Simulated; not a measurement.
Geometry relaxation, with input and output: FeHO$_{2}$ (part 1 of 4)

System: FeHO$_{2}$ (Pnma, 16 atoms in the cell).
Method: DFT PBE, scalar-relativistic, plane waves, PAW, spin-polarised.

The structure derives from an entry of the Crystallography Open Database.

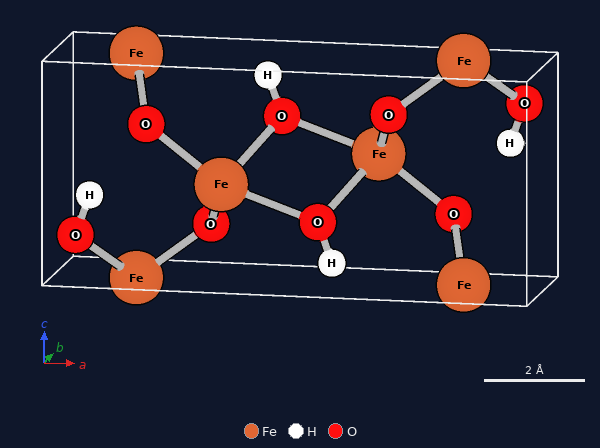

The structure as given in the input (ball-and-stick view of the cell of the calculation, seen slightly off an axis).

**Input**
```yaml
crystal:
  lattice:
    - [9.951, 0.0, 0.0]
    - [0.0, 3.0178, 0.0]
    - [0.0, 0.0, 4.5979]
  atoms:
    - { symbol: Fe, position: [0.853657, 0.25, 0.04893], spin: 5.0 }
    - { symbol: Fe, position: [0.146343, 0.75, 0.95107], spin: 5.0 }
    - { symbol: Fe, position: [0.646343, 0.75, 0.54893], spin: 5.0 }
    - { symbol: Fe, position: [0.353657, 0.25, 0.45107], spin: 5.0 }
    - { symbol: H, position: [0.082, 0.25, 0.379] }
    - { symbol: H, position: [0.918, 0.75, 0.621] }
    - { symbol: H, position: [0.418, 0.75, 0.879] }
    - { symbol: H, position: [0.582, 0.25, 0.121] }
    - { symbol: O, position: [0.19914, 0.25, 0.7057] }
    - { symbol: O, position: [0.80086, 0.75, 0.2943] }
    - { symbol: O, position: [0.30086, 0.75, 0.2057] }
    - { symbol: O, position: [0.69914, 0.25, 0.7943] }
    - { symbol: O, position: [0.05298, 0.25, 0.1987] }
    - { symbol: O, position: [0.94702, 0.75, 0.8013] }
    - { symbol: O, position: [0.44702, 0.75, 0.6987] }
    - { symbol: O, position: [0.55298, 0.25, 0.3013] }
basis:
  ecutwfc: 420
  ecutrho_ratio: 4
kpoints:
  mp_grid: { grid: [4, 8, 6] }
hamiltonian:
  xc: pbe
scf:
  occupations: { method: gaussian, width: 0.05 }
output:
  forces: true
  stress: true
  eigenvalues: true
  populations: true
magnetization:
  spin_polarized: true
relax:
  f_tol: 0.01
  max_steps: 60
  cell: { stress_tol: 0.04 }
```

Machine: 4 threads of Intel Xeon @ 2.50GHz (Skylake/Cascade Lake), 64 GiB of memory available, shared host.

Launch command:
```bash
dft run input.yaml --threads 4 --pin off --max-ram 10240MiB --backend cpu --events-out ev --progress --plain --runs-dir out
```

**What the program printed**
```
Warning: where an SCF of this run starts from atoms to list the orders of its open shells, Fe (sites 0, 1, 2, 3, from 0) starts with 4.00 μB on its 3d shell, in the place of the 5.00 μB that the deck gives it: its open shells can hold no more by Hund's first rule. To start from spheres of the given moment, type scf.initial_density.shell_occupations: []
Engine: dft, x86_64-unknown-linux-gnu
Pseudopotentials: kind: paw
Pseudopotential: Fe, paw, valence charge 16, recommended cutoff 420 eV (normal), Fe.paw
Pseudopotential: H, paw, valence charge 1, recommended cutoff 420 eV (normal), H.paw
Pseudopotential: O, paw, valence charge 6, recommended cutoff 420 eV (normal), O.paw
Functional definition: PBE
  parameter kappa = 0.804
  parameter beta = 0.06672455060314922
  exchange = pbe_x(kappa = kappa, mu = beta*pi^2/3)
  correlation = pbe_c(beta = beta)
Crystal: 16 atoms, lattice volume = 138.076 Å³
Basis set: ecut = 420 eV, 2685 PW (Γ), exchange–correlation on 144×48×64 points (8 copies of the dense FFT grid, shifted against one another)
Bands: 84, of which v1, the nominal top of the filled ones, is band 58 counted from 1 (57 counted from 0)
Symmetry: 8 space group operations
Space group: Pnma (ITA 62), of the structure as read, at distance tolerance 5.2e-5 Å
Magnetic group: BNS 62.441 (UNI 539), of the structure as read, at distance tolerance 5.2e-5 Å
k-points: 60 of 192
Non-local potential: Fe, projectors of the file, l = 0: 3, l = 1: 2, l = 2: 3, l = 3: 1
Non-local potential: H, projectors of the file, l = 0: 2, l = 1: 1
Non-local potential: O, projectors of the file, l = 0: 2, l = 1: 2, l = 2: 1
PAW form: soft (Blöchl's): semilocal exchange-correlation on the pseudo side does not see the compensation charge
PAW one-centre angular grid: Fe, 590 points (default); XC on 64 Gauss nodes
PAW one-centre angular grid: H, 110 points (default); XC on 64 Gauss nodes
PAW one-centre angular grid: O, 110 points (default); XC on 64 Gauss nodes
Initial density: superposition of atomic densities (chi_scale 0.1, normalization cell, long waves kept (reshape's long-wave potential 0.09 eV rms))
Starting moments: Σ|m| = 20 μB on 4 of 16 sites
Initial wavefunctions: pseudopotential atomic-orbital guess
Functional: x = pbe(κ = 0.804, μ = 0.2195149727645171), c = pbe(β = 0.06672455060314922)
SCF iter   1: F=—  HF=-22522.803249 eV  |F-HF|=—  |Δ(HF+E_count)|=         —  Δρ=7.66e-2 (↑7.66e-2 ↓6.80e-2)  dr2=2.25e1  dr2_m=7.03e-1  M=15.592 μB ∫|m|=15.592 μB  β_m=0.30  ethr=3.10e-3  ⟨swp⟩=6.0  Hψ=37133  notcnv=0  defer=21
Mixer restart at iter 1: flushing history
preconditioner: auto → Kerker (q_TF=auto, 2.650 Å⁻¹)  [metal: Δε(μ)=0.002 eV  Ē_g=14.275 eV  σ=0.050 eV  W_gap=0.02  n_scr=44 (ndim 8)  ℏωp=29.0 eV  f_vac=0.000  D(μ)=26.58/eV (n_scr^D=482)]
spin=Collinear: Kerker preconditioning applied to the charge; magnetization (m = ρ↑ − ρ↓) channel mixes plain (no charge-response kernel on spin).
SCF iter   2: F=—  HF=-22521.533954 eV  |F-HF|=—  |Δ(HF+E_count)|=    1.27e0  Δρ=4.19e-2 (↑4.19e-2 ↓3.12e-2)  dr2=6.72e0  dr2_m=3.63e-1  M=16.042 μB ∫|m|=16.042 μB  β_m=0.40  ethr=3.10e-3  ⟨swp⟩=2.9  Hψ=20818  notcnv=0  defer=1569
SCF iter   3: F=—  HF=-22520.851941 eV  |F-HF|=—  |Δ(HF+E_count)|=   6.82e-1  Δρ=1.97e-2 (↑1.76e-2 ↓1.97e-2)  dr2=2.25e0  dr2_m=9.02e-2  M=15.986 μB ∫|m|=15.987 μB  β_m=0.57  ethr=3.10e-3  ⟨swp⟩=2.7  Hψ=17993  notcnv=0  defer=1548
SCF iter   4: F=—  HF=-22520.514456 eV  |F-HF|=—  |Δ(HF+E_count)|=   3.37e-1  Δρ=8.64e-3 (↑8.64e-3 ↓6.36e-3)  dr2=4.98e-1  dr2_m=1.10e-2  M=15.873 μB ∫|m|=15.881 μB  β_m=0.75  ethr=1.94e-3  ⟨swp⟩=2.4  Hψ=14939  notcnv=0  defer=1540
SCF iter   5: F=—  HF=-22520.473039 eV  |F-HF|=—  |Δ(HF+E_count)|=   4.14e-2  Δρ=4.89e-3 (↑4.89e-3 ↓4.85e-3)  dr2=1.23e-1  dr2_m=2.17e-3  M=15.805 μB ∫|m|=15.816 μB  β_m=0.80  ethr=4.29e-4  ⟨swp⟩=3.0  Hψ=16553  notcnv=0  defer=1576
SCF iter   6: F=—  HF=-22520.476583 eV  |F-HF|=—  |Δ(HF+E_count)|=         —  Δρ=4.18e-3 (↑4.18e-3 ↓3.66e-3)  dr2=2.85e-2  dr2_m=1.48e-2  M=15.970 μB ∫|m|=15.979 μB  β_m=0.80  ethr=1.06e-4  ⟨swp⟩=2.1  Hψ=16909  notcnv=0  defer=1576
SCF iter   7: F=—  HF=-22520.481364 eV  |F-HF|=—  |Δ(HF+E_count)|=   4.78e-3  Δρ=2.31e-3 (↑2.31e-3 ↓2.14e-3)  dr2=1.26e-2  dr2_m=4.72e-3  M=16.049 μB ∫|m|=16.057 μB  β_m=0.90  ethr=2.46e-5  ⟨swp⟩=2.5  Hψ=15035  notcnv=0  defer=1576
SCF iter   8: F=—  HF=-22520.484037 eV  |F-HF|=—  |Δ(HF+E_count)|=   2.67e-3  Δρ=1.60e-3 (↑1.08e-3 ↓1.60e-3)  dr2=3.43e-3  dr2_m=1.68e-3  M=16.183 μB ∫|m|=16.190 μB  β_m=0.95  ethr=1.08e-5  ⟨swp⟩=2.0  Hψ=14975  notcnv=0  defer=1576
SCF iter   9: F=—  HF=-22520.484637 eV  |F-HF|=—  |Δ(HF+E_count)|=   6.00e-4  Δρ=7.53e-4 (↑4.10e-4 ↓7.53e-4)  dr2=1.05e-3  dr2_m=2.40e-4  M=16.284 μB ∫|m|=16.292 μB  β_m=0.98  ethr=2.96e-6  ⟨swp⟩=2.1  Hψ=14839  notcnv=0  defer=1576
SCF iter  10: F=—  HF=-22520.484672 eV  |F-HF|=—  |Δ(HF+E_count)|=   3.52e-5  Δρ=1.91e-4 (↑1.19e-4 ↓1.91e-4)  dr2=4.80e-5  dr2_m=1.84e-5  M=16.340 μB ∫|m|=16.347 μB  β_m=0.99  ethr=9.02e-7  ⟨swp⟩=2.4  Hψ=17487  notcnv=0  defer=1576
SCF iter  11: F=—  HF=-22520.484681 eV  |F-HF|=—  |Δ(HF+E_count)|=   8.70e-6  Δρ=1.56e-4 (↑6.18e-5 ↓1.56e-4)  dr2=3.24e-5  dr2_m=6.73e-6  M=16.317 μB ∫|m|=16.324 μB  β_m=0.99  ethr=4.14e-8  ⟨swp⟩=2.3  Hψ=16880  notcnv=0  defer=1564
SCF iter  12: F=—  HF=-22520.484684 eV  |F-HF|=—  |Δ(HF+E_count)|=   3.65e-6  Δρ=6.95e-5 (↑3.83e-5 ↓6.95e-5)  dr2=7.93e-6  dr2_m=1.21e-6  M=16.313 μB ∫|m|=16.320 μB  β_m=1.00  ethr=2.79e-8  ⟨swp⟩=2.0  Hψ=16644  notcnv=0  defer=1564
SCF iter  13: F=—  HF=-22520.484686 eV  |F-HF|=—  |Δ(HF+E_count)|=   1.91e-6  Δρ=5.16e-5 (↑2.80e-5 ↓5.16e-5)  dr2=3.22e-6  dr2_m=6.58e-7  M=16.312 μB ∫|m|=16.320 μB  β_m=1.00  ethr=6.83e-9  ⟨swp⟩=2.0  Hψ=16722  notcnv=0  defer=1562
SCF iter  14: F=—  HF=-22520.484687 eV  |F-HF|=—  |Δ(HF+E_count)|=         —  Δρ=3.07e-5 (↑1.54e-5 ↓3.07e-5)  dr2=4.19e-7  dr2_m=4.93e-7  M=16.314 μB ∫|m|=16.321 μB  β_m=1.00  ethr=2.78e-9  ⟨swp⟩=2.1  Hψ=16905  notcnv=0  defer=1562
Mixer restart at iter 14: flushing history
SCF iter  15: F=—  HF=-22520.484688 eV  |F-HF|=—  |Δ(HF+E_count)|=   5.33e-7  Δρ=2.82e-5 (↑1.82e-5 ↓2.82e-5)  dr2=2.78e-7  dr2_m=5.43e-7  M=16.315 μB ∫|m|=16.323 μB  β_m=1.00  ethr=3.61e-10  ⟨swp⟩=2.3  Hψ=17118  notcnv=0  defer=1560
SCF iter  16: F=—  HF=-22520.484688 eV  |F-HF|=—  |Δ(HF+E_count)|=   2.48e-7  Δρ=1.93e-5 (↑9.78e-6 ↓1.93e-5)  dr2=1.37e-7  dr2_m=1.96e-7  M=16.316 μB ∫|m|=16.323 μB  β_m=1.00  ethr=2.40e-10  ⟨swp⟩=2.7  Hψ=17367  notcnv=0  defer=1560
SCF iter  17: F=—  HF=-22520.484689 eV  |F-HF|=—  |Δ(HF+E_count)|=         —  Δρ=1.02e-5 (↑5.27e-6 ↓1.02e-5)  dr2=4.49e-8  dr2_m=5.80e-8  M=16.317 μB ∫|m|=16.325 μB  β_m=1.00  ethr=1.18e-10  ⟨swp⟩=2.6  Hψ=17878  notcnv=0  defer=1560
Mixer restart at iter 17: flushing history
iter 18 did not close the SCF: its close was put off until two iterations running show no level that it waits for move by more than its bar (scf_convergence_deferred on its scf_iter line)
SCF iter  18: F=-22520.484689 eV  HF=-22520.484689 eV  |F-HF|=4.27e-9  |Δ(HF+E_count)|=   3.43e-8  Δρ=7.37e-6 (↑1.88e-6 ↓7.37e-6)  dr2=2.56e-8  dr2_m=1.92e-8  M=16.317 μB ∫|m|=16.324 μB  β_m=1.00  ethr=3.87e-11  ⟨swp⟩=9.1  Hψ=50771  notcnv=0
iter 19 did not close the SCF: its close was put off until two iterations running show no level that it waits for move by more than its bar (scf_convergence_deferred on its scf_iter line)
SCF iter  19: F=-22520.484689 eV  HF=-22520.484689 eV  |F-HF|=2.06e-8  |Δ(HF+E_count)|=   3.28e-8  Δρ=5.94e-6 (↑1.76e-6 ↓5.94e-6)  dr2=3.29e-8  dr2_m=1.09e-8  M=16.317 μB ∫|m|=16.325 μB  β_m=1.00  ethr=2.20e-11  ⟨swp⟩=2.4  Hψ=32219  notcnv=0
SCF iter  20: F=-22520.484689 eV  HF=-22520.484689 eV  |F-HF|=1.47e-8  |Δ(HF+E_count)|=   8.35e-9  Δρ=5.01e-6 (↑1.27e-6 ↓5.01e-6)  dr2=2.24e-8  dr2_m=6.63e-9  M=16.317 μB ∫|m|=16.324 μB  ethr=2.20e-11  ⟨swp⟩=2.6  Hψ=34357  notcnv=0
SCF 1 converged in 20 iterations: F = -22520.484689 eV  dr2 = 2.24e-8
  greatest PAW one-centre occupation: 1.003 electrons in one spin orbital (limit 2), on the Fe atom at site 3 (counted from 0), in its partial waves of l = 1
relax step   1: F+E_penalty+E_count = -22520.48468867 eV  Δ(F+E_penalty+E_count) = +0.000e0 eV  max|allowed force component| = 6.440e0 eV/Å  Δτ_max = 0.0000 Å  P = +11.622 GPa  Ω = 138.076 Å³  (20 SCF iters, dr2 threshold 1.00e-7 eV, accepted)
Crystal: 16 atoms, lattice volume = 140.770 Å³
Basis set: ecut = 420 eV, 2741 PW (Γ), exchange–correlation on 144×48×64 points (8 copies of the dense FFT grid, shifted against one another)
Initial density: handed on by an earlier stage of this run
Starting moments: Σ|m| = 20 μB on 4 of 16 sites; this step starts from the density that it was given
Initial wavefunctions: those handed on with the density
iter 1 solved again at ethr=1.41e-4 eV; its pass at ethr=3.10e-3 eV (dr2=1.64e-1 eV) is discarded
SCF iter   1: F=—  HF=-22521.606939 eV  |F-HF|=—  |Δ(HF+E_count)|=         —  Δρ=8.52e-3 (↑8.52e-3 ↓8.37e-3)  dr2=1.64e-1  dr2_m=1.05e-2  M=16.383 μB ∫|m|=16.391 μB  β_m=0.30  ethr=1.41e-4  ⟨swp⟩=2.5  Hψ=43031  notcnv=0
preconditioner: auto → Kerker (q_TF=auto, 2.642 Å⁻¹)  [metal: Δε(μ)=0.002 eV  Ē_g=13.794 eV  σ=0.050 eV  W_gap=0.03  n_scr=44 (ndim 8)  ℏωp=28.7 eV  f_vac=0.067  D(μ)=19.61/eV (n_scr^D=302)]
spin=Collinear: Kerker preconditioning applied to the charge; magnetization (m = ρ↑ − ρ↓) channel mixes plain (no charge-response kernel on spin).
SCF iter   2: F=—  HF=-22521.680911 eV  |F-HF|=—  |Δ(HF+E_count)|=   7.40e-2  Δρ=6.03e-3 (↑6.03e-3 ↓5.95e-3)  dr2=8.59e-2  dr2_m=5.48e-3  M=16.385 μB ∫|m|=16.393 μB  β_m=0.65  ethr=1.41e-4  ⟨swp⟩=2.0  Hψ=12160  notcnv=0
SCF iter   3: F=—  HF=-22521.751464 eV  |F-HF|=—  |Δ(HF+E_count)|=   7.06e-2  Δρ=1.09e-3 (↑7.73e-4 ↓1.09e-3)  dr2=3.97e-3  dr2_m=2.19e-4  M=16.398 μB ∫|m|=16.405 μB  β_m=0.82  ethr=7.40e-5  ⟨swp⟩=2.0  Hψ=18268  notcnv=0
SCF iter   4: F=—  HF=-22521.751175 eV  |F-HF|=—  |Δ(HF+E_count)|=   2.89e-4  Δρ=7.09e-4 (↑5.46e-4 ↓7.09e-4)  dr2=1.29e-3  dr2_m=1.51e-4  M=16.403 μB ∫|m|=16.411 μB  β_m=0.90  ethr=3.43e-6  ⟨swp⟩=2.5  Hψ=16680  notcnv=0  defer=1
SCF iter   5: F=—  HF=-22521.751362 eV  |F-HF|=—  |Δ(HF+E_count)|=   1.87e-4  Δρ=6.55e-4 (↑2.34e-4 ↓6.55e-4)  dr2=5.36e-4  dr2_m=1.22e-4  M=16.421 μB ∫|m|=16.428 μB  β_m=0.95  ethr=1.11e-6  ⟨swp⟩=2.0  Hψ=17671  notcnv=0  defer=1
SCF iter   6: F=—  HF=-22521.751613 eV  |F-HF|=—  |Δ(HF+E_count)|=   2.52e-4  Δρ=3.40e-4 (↑1.14e-4 ↓3.40e-4)  dr2=7.15e-5  dr2_m=3.60e-5  M=16.424 μB ∫|m|=16.431 μB  β_m=0.98  ethr=4.62e-7  ⟨swp⟩=2.0  Hψ=15845  notcnv=0  defer=2
SCF iter   7: F=—  HF=-22521.751743 eV  |F-HF|=—  |Δ(HF+E_count)|=   1.30e-4  Δρ=2.78e-4 (↑1.19e-4 ↓2.78e-4)  dr2=3.66e-5  dr2_m=3.85e-5  M=16.417 μB ∫|m|=16.425 μB  β_m=0.99  ethr=6.16e-8  ⟨swp⟩=2.0  Hψ=17265  notcnv=0  defer=91
SCF iter   8: F=—  HF=-22521.751789 eV  |F-HF|=—  |Δ(HF+E_count)|=   4.62e-5  Δρ=1.73e-4 (↑6.83e-5 ↓1.73e-4)  dr2=1.26e-5  dr2_m=1.35e-5  M=16.410 μB ∫|m|=16.418 μB  β_m=0.99  ethr=3.15e-8  ⟨swp⟩=2.0  Hψ=16818  notcnv=0  defer=110
SCF iter   9: F=—  HF=-22521.751838 eV  |F-HF|=—  |Δ(HF+E_count)|=   4.83e-5  Δρ=6.11e-5 (↑1.96e-5 ↓6.11e-5)  dr2=3.55e-6  dr2_m=1.49e-6  M=16.399 μB ∫|m|=16.407 μB  β_m=1.00  ethr=1.09e-8  ⟨swp⟩=2.3  Hψ=17392  notcnv=0  defer=163
SCF iter  10: F=—  HF=-22521.751841 eV  |F-HF|=—  |Δ(HF+E_count)|=   2.98e-6  Δρ=1.36e-5 (↑8.92e-6 ↓1.36e-5)  dr2=8.00e-7  dr2_m=5.93e-8  M=16.398 μB ∫|m|=16.406 μB  β_m=1.00  ethr=3.06e-9  ⟨swp⟩=2.0  Hψ=17246  notcnv=0  defer=173
SCF iter  11: F=-22521.751841 eV  HF=-22521.751841 eV  |F-HF|=2.87e-8  |Δ(HF+E_count)|=   5.43e-7  Δρ=9.41e-6 (↑6.33e-6 ↓9.41e-6)  dr2=1.26e-7  dr2_m=5.20e-8  M=16.398 μB ∫|m|=16.406 μB  ethr=6.90e-10  ⟨swp⟩=4.7  Hψ=41893  notcnv=0
SCF 2 converged in 11 iterations: F = -22521.751841 eV  dr2 = 1.26e-7
[... from here on the iterations of each SCF are left out, up to the last one ...]
relax step   2: F+E_penalty+E_count = -22521.75184119 eV  Δ(F+E_penalty+E_count) = -1.267e0 eV  max|allowed force component| = 1.257e0 eV/Å  Δτ_max = 0.0618 Å  P = +2.304 GPa  Ω = 140.770 Å³  energy of the carried Pulay correction = -1.378e-2 eV  (11 SCF iters, dr2 threshold 1.60e-6 eV, accepted)
[... from here on the SCF iterations and repeated set-up lines of each step are left out, up to the last step ...]
SCF 3 converged in 8 iterations: F = -22521.832832 eV  dr2 = 7.20e-7
relax step   3: F+E_penalty+E_count = -22521.83283207 eV  Δ(F+E_penalty+E_count) = -8.099e-2 eV  max|allowed force component| = 4.032e-1 eV/Å  Δτ_max = 0.0276 Å  P = +0.826 GPa  Ω = 140.675 Å³  energy of the carried Pulay correction = -1.330e-2 eV  (8 SCF iters, dr2 threshold 1.60e-6 eV, accepted)
SCF 4 converged in 9 iterations: F = -22521.872188 eV  dr2 = 1.50e-6
relax step   4: F+E_penalty+E_count = -22521.87218762 eV  Δ(F+E_penalty+E_count) = -3.936e-2 eV  max|allowed force component| = 1.586e-1 eV/Å  Δτ_max = 0.0363 Å  P = +0.099 GPa  Ω = 140.513 Å³  energy of the carried Pulay correction = -1.247e-2 eV  (9 SCF iters, dr2 threshold 1.60e-6 eV, accepted)
SCF 5 converged in 9 iterations: F = -22521.900183 eV  dr2 = 6.63e-7
relax step   5: F+E_penalty+E_count = -22521.90018258 eV  Δ(F+E_penalty+E_count) = -2.799e-2 eV  max|allowed force component| = 1.761e-1 eV/Å  Δτ_max = 0.0630 Å  P = -0.306 GPa  Ω = 140.546 Å³  energy of the carried Pulay correction = -1.264e-2 eV  (9 SCF iters, dr2 threshold 1.60e-6 eV, accepted)
SCF 6 converged in 8 iterations: F = -22521.903292 eV  dr2 = 4.99e-8
relax step   6: F+E_penalty+E_count = -22521.90329153 eV  Δ(F+E_penalty+E_count) = -3.109e-3 eV  max|allowed force component| = 8.971e-2 eV/Å  Δτ_max = 0.0273 Å  P = -0.351 GPa  Ω = 140.618 Å³  energy of the carried Pulay correction = -1.301e-2 eV  (8 SCF iters, dr2 threshold 1.60e-6 eV, accepted)
SCF 7 converged in 8 iterations: F = -22521.904895 eV  dr2 = 3.58e-7
relax step   7: F+E_penalty+E_count = -22521.90489514 eV  Δ(F+E_penalty+E_count) = -1.604e-3 eV  max|allowed force component| = 4.958e-2 eV/Å  Δτ_max = 0.0110 Å  P = +0.184 GPa  Ω = 140.216 Å³  energy of the carried Pulay correction = -1.097e-2 eV  (8 SCF iters, dr2 threshold 7.96e-7 eV, rejected (line search))
SCF 8 converged in 13 iterations: F = -22521.905389 eV  dr2 = 3.19e-12
relax step   8: F+E_penalty+E_count = -22521.90538901 eV  Δ(F+E_penalty+E_count) = -2.097e-3 eV  max|allowed force component| = 1.669e-2 eV/Å  Δτ_max = 0.0042 Å  P = +0.022 GPa  Ω = 140.380 Å³  energy of the carried Pulay correction = -1.180e-2 eV  (13 SCF iters, accepted)
SCF 9 converged in 7 iterations: F = -22521.905346 eV  dr2 = 1.05e-8
relax step   9: F+E_penalty+E_count = -22521.90534641 eV  Δ(F+E_penalty+E_count) = +4.260e-5 eV  max|allowed force component| = 9.674e-3 eV/Å  Δτ_max = 0.0014 Å  P = +0.017 GPa  Ω = 140.395 Å³  energy of the carried Pulay correction = -1.188e-2 eV  (7 SCF iters, dr2 threshold 1.74e-8 eV, accepted)
SCF 10 converged in 11 iterations: F = -22521.917887 eV  dr2 = 5.15e-12
relax step  10: F+E_penalty+E_count = -22521.91788747 eV  Δ(F+E_penalty+E_count) = -1.254e-2 eV  max|allowed force component| = 9.574e-3 eV/Å  Δτ_max = 0.0000 Å  P = +0.143 GPa  Ω = 140.395 Å³  stress off target by 2.19e-1 GPa  SCF on the basis re-selected at this cell (its energy is not comparable with the rows above)  (11 SCF iters)
SCF 11 converged in 8 iterations: F = -22521.917365 eV  dr2 = 7.64e-10
relax step  11: F+E_penalty+E_count = -22521.91736527 eV  Δ(F+E_penalty+E_count) = +5.222e-4 eV  max|allowed force component| = 5.391e-3 eV/Å  Δτ_max = 0.0012 Å  P = +0.074 GPa  Ω = 140.529 Å³  energy of the carried Pulay correction = -6.670e-4 eV  (8 SCF iters, dr2 threshold 1.20e-7 eV, accepted)
SCF 12 converged in 8 iterations: F = -22521.916568 eV  dr2 = 2.35e-9
relax step  12: F+E_penalty+E_count = -22521.91656754 eV  Δ(F+E_penalty+E_count) = +7.977e-4 eV  max|allowed force component| = 9.974e-3 eV/Å  Δτ_max = 0.0019 Å  P = +0.038 GPa  Ω = 140.709 Å³  energy of the carried Pulay correction = -1.563e-3 eV  (8 SCF iters, dr2 threshold 2.19e-8 eV, accepted)
SCF 13 converged in 10 iterations: F = -22521.915155 eV  dr2 = 2.51e-9
relax step  13: F+E_penalty+E_count = -22521.91515472 eV  Δ(F+E_penalty+E_count) = +1.413e-3 eV  max|allowed force component| = 1.709e-2 eV/Å  Δτ_max = 0.0043 Å  P = +0.094 GPa  Ω = 141.038 Å³  energy of the carried Pulay correction = -3.248e-3 eV  (10 SCF iters, dr2 threshold 1.53e-8 eV, accepted)
SCF 14 converged in 9 iterations: F = -22521.913803 eV  dr2 = 4.49e-8
relax step  14: F+E_penalty+E_count = -22521.91380315 eV  Δ(F+E_penalty+E_count) = +1.352e-3 eV  max|allowed force component| = 1.846e-2 eV/Å  Δτ_max = 0.0026 Å  P = +0.039 GPa  Ω = 141.364 Å³  energy of the carried Pulay correction = -4.903e-3 eV  (9 SCF iters, dr2 threshold 7.55e-8 eV, accepted)
SCF 15 converged in 12 iterations: F = -22521.904919 eV  dr2 = 1.61e-9
relax step  15: F+E_penalty+E_count = -22521.90491916 eV  Δ(F+E_penalty+E_count) = +8.884e-3 eV  max|allowed force component| = 1.063e-1 eV/Å  Δτ_max = 0.0250 Å  P = -0.426 GPa  Ω = 144.201 Å³  energy of the carried Pulay correction = -1.995e-2 eV  (12 SCF iters, dr2 threshold 6.28e-8 eV, accepted)
SCF 16 converged in 11 iterations: F = -22520.788681 eV  dr2 = 8.68e-8
```

Run time: the PBE cell relaxation behind this (16 atoms in its input) took 15 min on 4 threads of Intel Xeon Platinum 8259CL (Skylake/Cascade Lake). The machine was shared, so the time is rough. The program was a development build.
